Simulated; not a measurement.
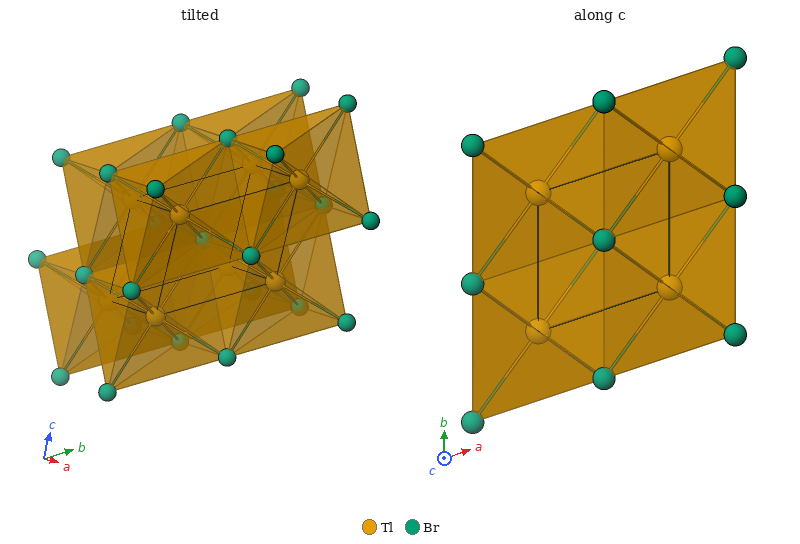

Polyhedral representation of a periodic structure, projected slightly off an axis and along the c axis. The simulation cell is outlined; an atom on or near a face, edge or corner is repeated at each equivalent position. A few atoms beyond the faces are included.

Input used:
```yaml
crystal:
  lattice:
    - [0.0, 3.3654126389, 3.3016900215]
    - [3.3654126389, 0.0, 3.3016900215]
    - [3.3654126389, 3.3654126389, 0.0]
  atoms:
    - { symbol: Tl, position: [0.0, 0.0, 0.0] }
    - { symbol: Br, position: [0.5, 0.5, 0.5] }
kpoints:
  mp_grid: { grid: [6, 6, 6] }
  band_path:
    path:
      - [0.0, 0.0, 0.0]
      - [0.5, 0.0, 0.5]
      - [0.625, 0.25, 0.625]
      - [0.375, 0.375, 0.75]
      - [0.5, 0.5, 0.5]
      - [0.5, 0.25, 0.75]
      - [0.0, 0.0, 0.5]
    npoints: 1
hamiltonian:
  xc: r2scan
scf:
  occupations: { method: fixed }
  n_extra_bands: 4
output:
  forces: true
  stress: true
  eigenvalues: true
```
Run as:
```sh
dft run input.yaml --threads 4 --pin off --max-ram 4608MiB --backend cpu --events-out ev --progress --plain --runs-dir out
```

Computed with DFT, r2SCAN, plane waves, PAW. Settings: a basis cut at 500 eV, k-grid 6×6×6, no spin polarisation.

What is the band gap, if any?

Answer. A semiconductor at this level, with a gap of 2.51 eV, direct.

Which way would the volume go on relaxing?

Answer. The computed pressure is 0.0 GPa, close to zero.

The starting point was a structure listed in the Materials Project. The cell was then strained or its atoms displaced on purpose. The program was used for an electronic-structure calculation on it.

Time and hardware: the r2SCAN single point behind this (2 atoms in its input) needed 1.1 s of wall time on 4 threads of Intel Xeon 6975P-C (Granite Rapids), with a peak memory of 0.58 GiB. The host was shared, and the program was a development build.
